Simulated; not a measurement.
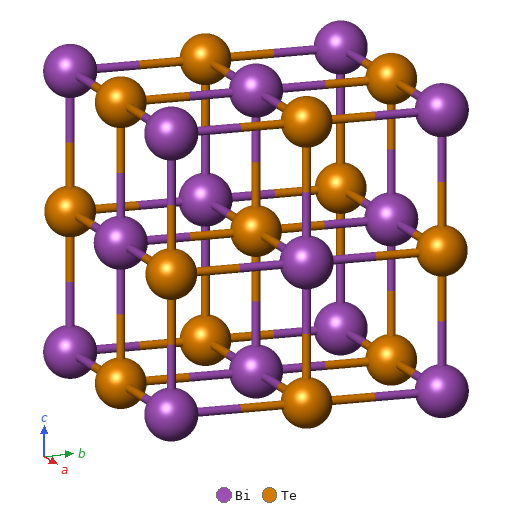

System: BiTe, space group Fm-3m (No. 225). The picture shows the conventional cell.

Starting cell:
```yaml
crystal:
  lattice:
    - [0.00000, 3.23330, 3.23330]
    - [3.23330, 0.00000, 3.23330]
    - [3.23330, 3.23330, 0.00000]
  atoms:
    - { symbol: Bi, position: [0.00000, 0.00000, 0.00000] }
    - { symbol: Te, position: [0.50000, 0.50000, 0.50000] }
```

Method: volume, enthalpy and cell of a crystal along a series of hydrostatic pressures at zero temperature, keeping its symmetry; changes are against the given cell; the k mesh follows the cell and the gap; plane waves with PAW datasets, Γ-centred k mesh. Level: r2SCAN, no spin polarisation.

wave cutoff 500 eV; occupations Gaussian; k mesh at zero pressure 12×12×12; smearing width at zero pressure 0.1 eV.

The change of b equals the change of a; the change of c equals the change of a.

Describe the result: the volume change and change of a against applied pressure. The applied pressure takes the values −1, 0, 1, 4, 12, 25, 50, 90 GPa.

The volume change falls from 2.14 % at applied pressure −1 GPa to −41.08 % at 90 GPa. The change of a falls from 0.71 % at applied pressure −1 GPa to −16.17 % at 90 GPa. The solid is metallic at every point.

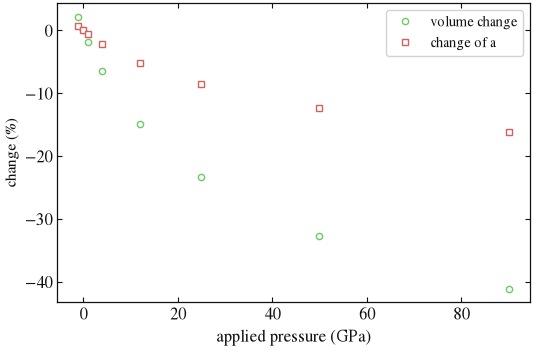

Caveats: far from the equilibrium volume.

Cost: 8 timed runs behind this (inputs of 2 atoms) needed 38 to 66 s of wall time each (median 63 s), on one thread of Arm Neoverse V2 (where recorded). Among them: r2SCAN cell relaxation, 38 s. Some hosts were shared with other jobs. The program was a development build.
